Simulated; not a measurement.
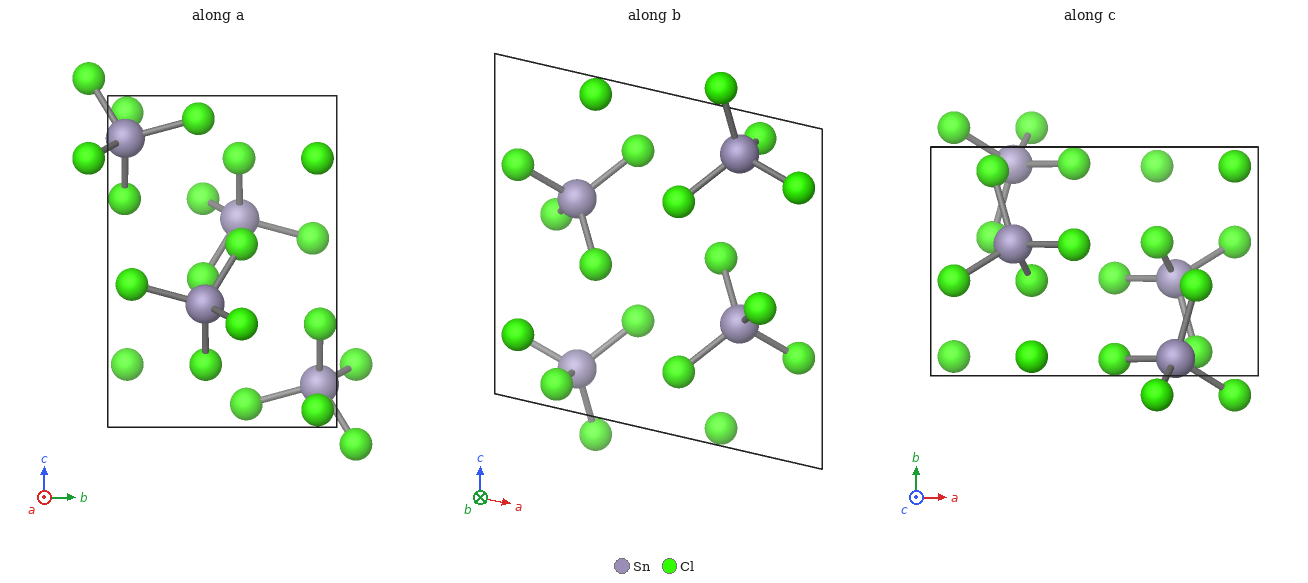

Crystal structure, ball-and-stick style, seen along the a axis, along the b axis and along the c axis. The frame is the conventional unit cell; atoms at its boundary are shown with their periodic copies. Some atoms of the next cells are drawn as well.

The cell measures a = 9.968 Å, b = 6.787 Å, c = 10.089 Å, α = 90.00°, β = 102.99°, γ = 90.00°.

The composition is SnCl4.

Determine the space group.

P2_1/c (No. 14), with Sn on 4e, Cl on 4e, Cl on 4e, Cl on 4e and Cl on 4e.

What are the neighbours of Cl?

Each Cl has one Sn at about 2.3 Å.

Give the coordination environment of Sn.

Four Cl in a tetrahedral arrangement at about 2.3 Å.

Does the bonding give isolated units, chains, sheets or a framework?

The bonds build separate SnCl4 groups.

Its origin is a structure listed in the Materials Project. Earlier steps of the study may have refined or changed the cell and positions. It was run through an electronic-structure code as a DFT input.

The PBE single point behind this (20 atoms in its input) needed 5.8 s of wall time on 4 threads of Intel Xeon 6975P-C (Granite Rapids), with a peak memory of 2 GiB. The host was shared, and the program was a development build.
